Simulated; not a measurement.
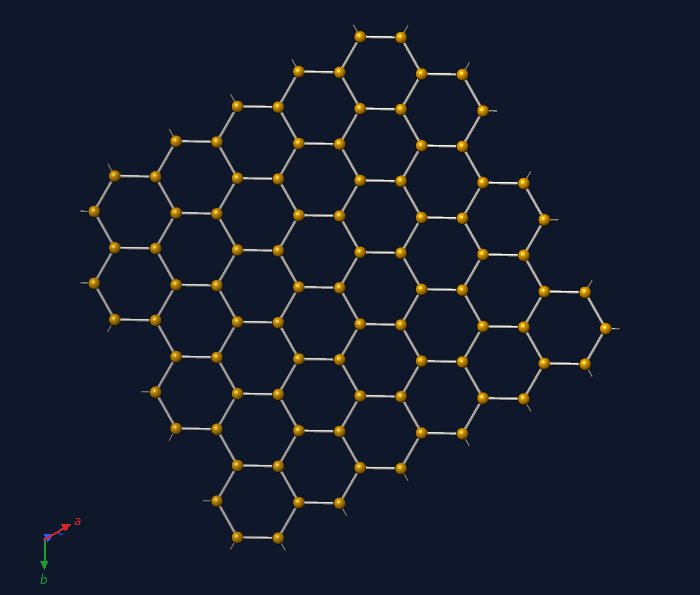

The picture shows a finite piece of the underlying net of a crystal structure, nodes on the atoms' positions. Nodes are coloured by topological kind. One layer is drawn. Short stubs are edges that leave the cut-out.

Q: Classify the net: periodicity, connectivity, name.

A: A uninodal 3-connected, two-periodic (layers) net. It is the hcb net, known from graphene.

Q: Give point symbol and coordination sequence.

A: 6^3, sequence 3, 6, 9, 12, 15, 18.

The net was derived as follows. BaAu₂ (space group P6/mmm, No. 191). Coordinates: the geometry relaxed at a target pressure of 15 GPa with DFT PBE, scalar-relativistic, plane waves, PAW. Bonds are taken as Au–Au below 3.1 Å; Ba is left out of the net, as the electropositive filling of the structure; no other contact counts. Atoms with one bond or none are removed and atoms with two bonds are replaced by edges, until no such atom is left. Au is a 3-connected node.

The run behind this (3 atoms in its input) needed 63 s on one thread (processor not recorded). Launch command: `dft run input.yaml --threads 1 --pin off --max-ram 1331MiB --backend cpu --events-out ev --progress --plain --runs-dir out`. The program was a development build.
